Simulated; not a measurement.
System: Bi$_{4}$Te$_{3}$.

```yaml
crystal:
  lattice:
    - [4.44482, 0.00000, 0.00000]
    - [-2.22241, 3.84932, 0.00000]
    - [0.00000, 0.00000, 41.54229]
  atoms:
    - { symbol: Bi, position: [0.66667, 0.33333, 0.04774] }
    - { symbol: Bi, position: [0.33333, 0.66667, 0.38107] }
    - { symbol: Bi, position: [0.00000, 0.00000, 0.71440] }
    - { symbol: Bi, position: [0.00000, 0.00000, 0.28560] }
    - { symbol: Bi, position: [0.66667, 0.33333, 0.61893] }
    - { symbol: Bi, position: [0.33333, 0.66667, 0.95226] }
    - { symbol: Bi, position: [0.00000, 0.00000, 0.14656] }
    - { symbol: Bi, position: [0.66667, 0.33333, 0.47989] }
    - { symbol: Bi, position: [0.33333, 0.66667, 0.81323] }
    - { symbol: Bi, position: [0.66667, 0.33333, 0.18677] }
    - { symbol: Bi, position: [0.33333, 0.66667, 0.52011] }
    - { symbol: Bi, position: [0.00000, 0.00000, 0.85344] }
    - { symbol: Te, position: [0.00000, 0.00000, 0.00000] }
    - { symbol: Te, position: [0.66667, 0.33333, 0.33333] }
    - { symbol: Te, position: [0.33333, 0.66667, 0.66667] }
    - { symbol: Te, position: [0.33333, 0.66667, 0.08884] }
    - { symbol: Te, position: [0.00000, 0.00000, 0.42217] }
    - { symbol: Te, position: [0.66667, 0.33333, 0.75550] }
    - { symbol: Te, position: [0.33333, 0.66667, 0.24450] }
    - { symbol: Te, position: [0.00000, 0.00000, 0.57783] }
    - { symbol: Te, position: [0.66667, 0.33333, 0.91116] }
```

Space group R-3m; started from the measured structure prototype, which need not be the ambient phase.

Theory: DFT, PBE-D4, plane waves, PAW.

Q: What will maps of the valence pseudo-density and electron localisation function show?

A: Bi–Bi (3.06 Å): ρ is about 0.29 e/Å³ halfway; the ELF reaches about 0.50 near the midpoint.
Bi–Te (3.08 Å): ρ is about 0.28 e/Å³ halfway; the ELF peaks at about 0.65 in the valence shell of Te, 1.3 Å from its nucleus, and drops to about 0.35 between the two atoms.
Bi–Te (3.24 Å): ρ is about 0.21 e/Å³ halfway; the ELF peaks at about 0.65 in the valence shell of Te, 1.3 Å from its nucleus, and drops to about 0.35 between the two atoms.
Bi–Te (3.51 Å): the density is about 0.13 e/Å³ at the midpoint; the ELF peaks at about 0.65 in the valence shell of Te, 1.2 Å from its nucleus, and drops to about 0.20 between the two atoms.

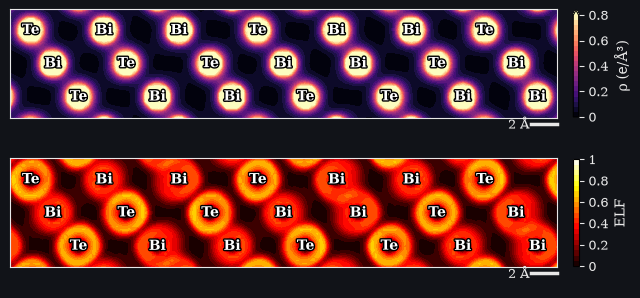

Computed valence pseudo-density and electron localisation function on the (110) plane of the conventional cell, in this order. 

Timing: the PBE-D4 relaxation behind this (7 atoms in its input) needed 34 s on 4 threads of Arm Neoverse V1, with a peak memory of 0.92 GiB. Launch command: `dft run input.yaml --threads 4 --pin off --max-ram 7372MiB --backend cpu --events-out ev --progress --plain --runs-dir out`. The host was shared, so the time is rough. The program was a development build.
